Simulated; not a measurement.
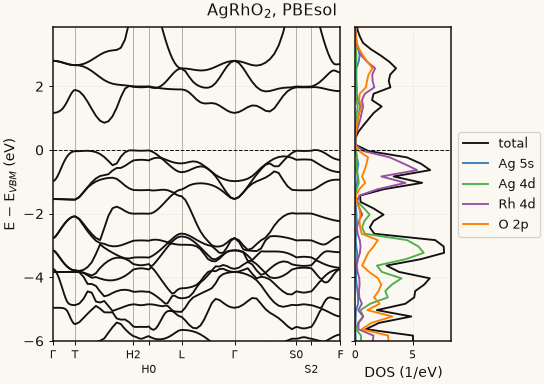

Band structure and density of states. Energies are counted from the top of the valence band. The path runs straight from each named point to the next. The partial curves are projected on Löwdin-orthogonalised atomic shells.

> Which Bravais lattice do the labels of the path belong to?

A rhombohedral lattice: the path Γ–T–H2–H0–L–Γ–S0–S2–F runs through the special points of its Brillouin zone.

System: AgRhO$_{2}$, space group R-3m, 4 atoms in the cell.

```cif
data_structure
_symmetry_space_group_name_H-M 'P 1'
_symmetry_Int_Tables_number 1
_cell_length_a 6.5841
_cell_length_b 6.5841
_cell_length_c 6.5841
_cell_angle_alpha 27.397
_cell_angle_beta 27.397
_cell_angle_gamma 27.397
_cell_volume 53.34
loop_
_atom_site_label
_atom_site_type_symbol
_atom_site_fract_x
_atom_site_fract_y
_atom_site_fract_z
_atom_site_occupancy
Ag1 Ag 0.00000 0.00000 0.00000 1
Rh1 Rh 0.50000 0.50000 0.50000 1
O1 O 0.88697 0.88697 0.88697 1
O2 O 0.11303 0.11303 0.11303 1
```

DFT, PBEsol, PAW with the program's default frozen-core files, scalar-relativistic, no spin polarisation, 9×9×9 k mesh.

> Metal, semiconductor or insulator, and what is the gap?

The material is gapped. The gap along this path is 0.86 eV and indirect, from the valence-band top between S2 and F to the conduction-band bottom between T and H2; the smallest direct gap is 1.04 eV, between T and H2. Points of the k mesh off the path narrow it to 0.36 eV.

> What is the character of the states on either side of the gap?

By projected weight, the top eV of the valence band is Rh 4d (75 %) and O 2p (20 %); the bottom eV of the conduction band is Rh 4d (40 %), O 2p (20 %) and Ag 5s (20 %).

> What are the direct gaps at F, L and H2?

The direct gaps are 2.16 eV at F, 2.32 eV at L and 2.00 eV at H2.

> How much do the top valence band and the lowest conduction band disperse along the path?

The top valence band spans 1.0 eV and the lowest conduction band 1.2 eV.

The atoms aren't at rest in this cell (largest force 0.3 eV/Å), so the relaxed material can differ. The cell is at −10 GPa in this functional.

Run time: the run behind this (4 atoms in its input) took 35 s on one thread of Arm Neoverse V2, with a peak memory of 0.46 GiB. The command was `dft run input.yaml --threads 1 --pin off --max-ram 4096MiB --backend cpu --events-out ev --progress --plain --runs-dir out`. The host was shared, and the program was a development build.
